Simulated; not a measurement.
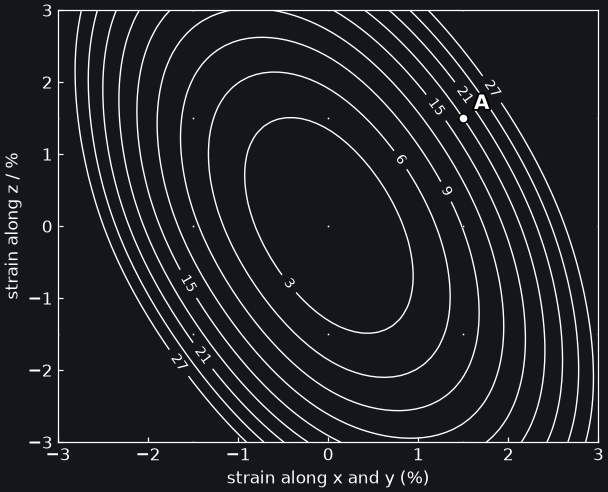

WS₂ (R3m, No. 160; 3 atoms in the cell). The cell is strained homogeneously, by one strain along x and y and another along z, with fractional coordinates fixed (x along [0 1 0], z along [0 0 −1] of the conventional cell). First axis: strain along x and y. Second axis: strain along z. The grid has 5 × 5 points. Points are written as (first, second). Energies: meV/atom, counted from the lowest grid point. Theory: DFT PBEsol, scalar-relativistic, plane waves, PAW. Settings: cutoff 420 eV, k-mesh 12×12×12, gaussian smearing 0.05 eV, no spin polarisation.

In the figure: contour lines labelled in meV/atom (none above 27), dots at the grid points, the point A. Between grid points the surface is interpolated.

**Which way does the force act at A, and how strong is it?**

A, at (1.5 %, 1.5 %), is not a stationary point. The computed force is 15 meV/atom for each 1 % towards smaller values of strain along x and y and 8.2 meV/atom for each 1 % towards smaller values of strain along z.
